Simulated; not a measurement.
Single-point calculation, with input and output: Al3Ni5 (part 3 of 3)

Continued. System: Al3Ni5 (Cmmm, 8 atoms in the cell). Method: DFT r2SCAN, scalar-relativistic, plane waves, PAW, spin-polarised; cutoff 500 eV, 4×4×6 k-mesh, Gaussian smearing of 0.1 eV, collinear spins. The structure derives from a Materials Project entry.

Geometry of the input (Å; fractional positions):
```
3.2778  -3.7005  0.0000
3.2778  3.7005  0.0000
0.0000  0.0000  3.7253
Al 0.5000  0.5000  0.0000
Al 0.7787  0.2213  0.5000
Al 0.2213  0.7787  0.5000
Ni 0.0000  0.0000  0.0000
Ni 0.0000  0.5000  0.0000
Ni 0.5000  -0.0000  0.0000
Ni 0.2759  0.2759  0.5000
Ni 0.7241  0.7241  0.5000
```

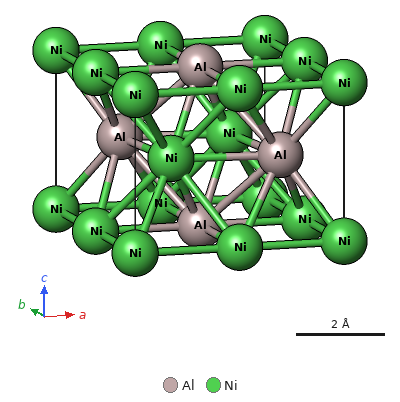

*The structure (ball-and-stick view of the cell of the calculation, seen slightly off an axis). An atom can appear more than once, as a periodic image.*

What the program printed, continued
```
iter 44 did not close the SCF: its close was put off for a magnetic moment that had not settled (scf_convergence_deferred on its scf_iter line)
SCF iter  44: F=-30852.183634 eV  HF=-30852.183634 eV  |F-HF|=7.37e-9  |Δ(HF+E_count)|=   1.44e-8  Δρ=9.08e-7 (↑5.40e-7 ↓9.08e-7)  dr2=4.09e-10  dr2_τ=2.67e-12  dr2_m=3.10e-10  M=-0.002 μB ∫|m|=0.002 μB  β_m=1.20  ethr=1.41e-12  ⟨swp⟩=2.4  Hψ=15574  notcnv=0  κ⁻¹=4.4e-4(r=8)
SCF iter  45: F=-30852.183634 eV  HF=-30852.183634 eV  |F-HF|=8.33e-10  |Δ(HF+E_count)|=   2.22e-8  Δρ=2.03e-7 (↑2.03e-7 ↓1.79e-7)  dr2=4.87e-11  dr2_τ=3.18e-13  dr2_m=1.45e-11  M=0.000 μB ∫|m|=0.000 μB  ethr=1.00e-12  ⟨swp⟩=2.4  Hψ=15860  notcnv=0
SCF 1 converged in 45 iterations: F = -30852.183634 eV  dr2 = 4.87e-11
  greatest PAW one-centre occupation: 1.001 electrons in one spin orbital (limit 2), on the Ni atom at site 5 (counted from 0), in its partial waves of l = 1
```

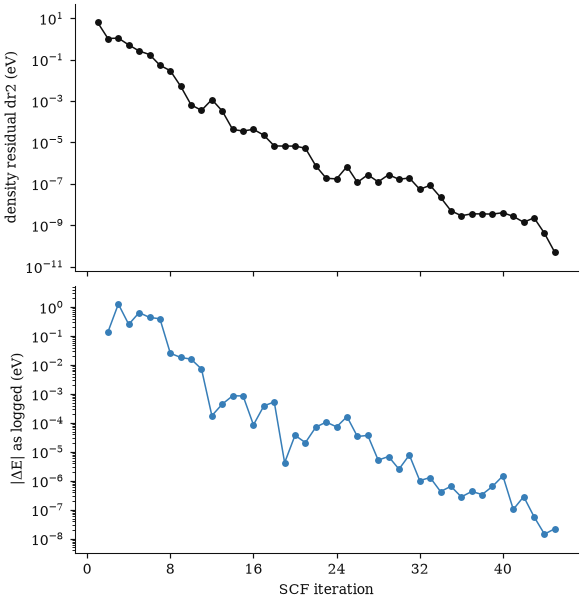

*Convergence of the self-consistent field: density residual dr2 and size of the energy change against the SCF iteration.*

The residual falls unevenly and jumps up by a factor of two or more 4 times on the way down.

```
this state was not tested for a lower state beside it, because the mixer in use, unlike msr1, does not test its closes by its own steps (another_mixer; see scf.mixing.algorithm and scf.lower_state_search)
SCF converged after 45 iterations
Magnetization: 0.0003 μB (49.5002 up, 49.4998 down)
Absolute magnetization: 0.0004 μB (∫|ρ↑−ρ↓|, with the PAW one-centre terms)
Spin contamination: 0.0000 ħ² per cell (⟨S²⟩ above its minimum at these occupations)
Per-site moments (μB) at R_I (Å): [(-6.543084103351325e-7, 0.9785833488389295), (6.967183967063306e-7, 1.006437063651899), (6.967183964887653e-7, 1.006437063651899), (0.00015842533539387515, 1.019588408844423), (6.131651418634232e-5, 1.019588408844423), (6.131651418620031e-5, 1.019588408844423), (4.677982145173191e-5, 0.9785833488389295), (4.6779821451810274e-5, 0.9785833488389295)]
Free energy (F): -30852.183634 eV
Harris-Foulkes:  -30852.183634 eV  (|F-HF|=8.33e-10)
Internal energy: -30852.160104 eV  (E = F + TS)
E sigma→0 (E₀):  -30852.171869 eV
Entropy (-TS):   -0.023530 eV (-2.941 meV/atom)
Fermi energy:    15.250256 eV
--- Per-component energies (eV) ---
  E_band       = -1709.590711
  E_kinetic    = 1502.648359
  E_local      = -21219.321975  (includes V_loc(G=0)·N_el)
  E_nonlocal   = 3236.163425
  E_hartree    = 9122.632119
  E_xc         = -511.003721
  E_vxc        = -690.339391  (∫ρ·V_xc dr)
  E_paw        = -9650.953475  (= ΣΔE_a)
  E_vpaw       = -2833.084753  (= ΣTr[D̂ρ^β])
  E_aug_tail   = 0.001173  (compensation charges beyond the density's cutoff)
  E_vtau       = 49.077910  (kinetic-family band-sum trace: ∫τ·v_τ [+ j·A + Jᵃ·Aᵃ] dr)
  E_ewald      = -13330.645342
  E_core_change = -1.680667  (= ΣΔE_core)
  E_smearing   = -0.023530  (= −TS)
  E_closure    = -0.000000  (closes the sum)
  Σ components = -30852.183634   (vs F -30852.183634, Δ=0.00e0)
--- Forces (eV/Å), atoms counted from 1 ---
  atom   1  Al    -0.00000000     0.00000000     0.00000000
  atom   2  Al    -0.00000000     0.00954206    -0.00000000
  atom   3  Al     0.00000000    -0.00954206     0.00000000
  atom   4  Ni    -0.00000000     0.00000000     0.00000000
  atom   5  Ni    -0.00000000     0.00000000     0.00000000
  atom   6  Ni     0.00000000     0.00000000     0.00000000
  atom   7  Ni    -0.02067131    -0.00000000     0.00000000
  atom   8  Ni     0.02067131     0.00000000    -0.00000000
  max |Σ_I F_I| component: 6.94e-18 eV/Å
--- Stress (GPa, compression-positive) ---
        1.204975       0.000000       0.000000
        0.000000       0.508094       0.000000
        0.000000       0.000000       0.337565
  P = ⅓ Tr σ = 0.6835 GPa (6.835 kbar)
--- Band table (eV; the first three rows and the last of 56) ---
  k-point 0 ↑: bands = ["-91.7044", "-91.7033", "-91.6381", "-91.6380", "-91.4181", "-50.6550", "-50.6511", "-50.6466", "-50.6433", "-50.6383", "-50.6068", "-50.6025", "-50.5925", "-50.5842", "-50.5751", "-50.5267", "-50.5232", "-50.3898", "-50.3523", "-50.2462", "3.8367", "8.9039", "9.0579", "9.9175", "10.6086", "10.7331", "11.3917", "11.3945", "11.6362", "11.9570", "11.9874", "12.1656", "12.2840", "12.9665", "12.9804", "13.0794", "13.1968", "13.3823", "13.5683", "13.6731", "13.8144", "13.8479", "14.0013", "14.0021", "14.0966", "14.1881", "14.3575", "14.5162", "14.5953", "14.7901", "15.4067", "15.7922", "17.4972", "19.6168", "20.3660", "21.7706", "21.8838", "22.4463", "22.6857", "22.8339", "23.7568", "24.8257", "24.8497", "25.0412", "25.6025", "25.8544"]
  k-point 1 ↑: bands = ["-91.7043", "-91.7033", "-91.6382", "-91.6380", "-91.4182", "-50.6532", "-50.6530", "-50.6522", "-50.6427", "-50.6337", "-50.6131", "-50.5960", "-50.5927", "-50.5826", "-50.5791", "-50.5284", "-50.5191", "-50.3898", "-50.3523", "-50.2461", "4.1580", "8.9995", "9.1754", "10.1727", "10.4407", "10.8837", "11.1268", "11.5128", "11.6731", "11.9469", "12.0733", "12.1859", "12.2157", "12.6795", "12.8059", "13.1011", "13.3130", "13.4600", "13.4900", "13.5701", "13.5774", "13.7385", "13.8424", "13.8765", "13.9743", "14.0306", "14.2320", "14.3617", "14.5756", "15.2381", "15.6442", "15.6727", "18.0749", "19.9497", "19.9568", "20.3868", "20.5389", "21.1803", "21.7234", "22.6925", "23.6666", "24.6439", "25.5816", "26.3987", "27.1035", "27.5325"]
  k-point 2 ↑: bands = ["-91.7040", "-91.7033", "-91.6384", "-91.6380", "-91.4182", "-50.6632", "-50.6539", "-50.6489", "-50.6415", "-50.6232", "-50.6220", "-50.5932", "-50.5903", "-50.5863", "-50.5813", "-50.5320", "-50.5119", "-50.3898", "-50.3523", "-50.2460", "5.0993", "8.4168", "9.2023", "10.0308", "10.8212", "11.1245", "11.3629", "11.7523", "11.8280", "11.9883", "12.0537", "12.2805", "12.3681", "12.5132", "12.7645", "12.9779", "13.1273", "13.1602", "13.3280", "13.4622", "13.5032", "13.5493", "13.6324", "13.7392", "13.8559", "13.8855", "14.0940", "14.3119", "14.5873", "14.7554", "15.2757", "16.9496", "18.5797", "18.7637", "18.8338", "18.9682", "19.5702", "20.3151", "21.2757", "22.1704", "23.7858", "23.8547", "25.0643", "26.8802", "29.2267", "29.7540"]
  k-point 27 ↓: bands = ["-91.7037", "-91.7032", "-91.6381", "-91.6379", "-91.4183", "-50.6682", "-50.6544", "-50.6458", "-50.6410", "-50.6251", "-50.6098", "-50.6028", "-50.5838", "-50.5826", "-50.5817", "-50.5102", "-50.5014", "-50.3899", "-50.3807", "-50.2587", "8.6385", "8.7060", "8.8153", "8.8681", "9.0456", "9.9094", "10.5657", "10.7606", "11.9328", "12.1266", "12.4153", "12.4391", "12.4590", "12.6010", "12.6483", "12.6927", "12.8199", "13.0417", "13.2757", "13.4195", "13.4353", "13.5308", "13.6209", "13.8221", "13.8525", "13.9331", "13.9928", "14.0120", "14.1820", "15.1732", "15.1735", "15.4457", "15.4791", "22.0293", "22.1475", "22.6088", "22.7236", "22.7764", "23.5180", "24.1060", "24.4463", "24.5117", "24.6767", "24.9862", "25.1288", "25.7804"]
--- Löwdin populations: 8 sites ---
  site symbol       q [e]    m [muB]
     0     Al      3.4720    -0.0000
     1     Al      3.4218     0.0000
     2     Al      3.4218     0.0000
     3     Ni     17.5685     0.0002
     4     Ni     17.5599     0.0001
     5     Ni     17.5599     0.0001
     6     Ni     17.5507     0.0000
     7     Ni     17.5507     0.0000
  spilling = 0.009036 (of n_electrons = 99.000000)
```

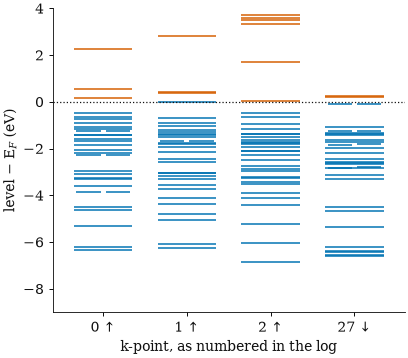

*Kohn–Sham levels near the Fermi level (dotted) at the few k-points that the log prints; levels within 0.02 eV of each other stand side by side.*

The system is metallic on the full mesh.

Results in brief

| quantity | value |
| --- | --- |
| outcome | converged |
| space group (tolerance 0.01 Å) | Cmmm (65) |
| electrons treated | 99 |
| free energy | −30852.1836 eV |
| Fermi energy | 15.250 eV |
| gap on the k-point mesh | none (metallic) |
| net moment of the cell | 0.00 μB |
| integrated absolute moment | 0.00 μB |
| pressure | 0.68 GPa |
| largest force (length of the vector) | 0.021 eV/Å |
| hardware | 2 threads of Intel Xeon @ 2.90GHz (Ice Lake), 32 GiB of memory available, shared host |
| wall time | 97 s (CPU time 3.2 min) |
| peak memory | 0.83 GiB |

The electronic state found may not be the lowest one. The program warns: no lower state was ruled out.
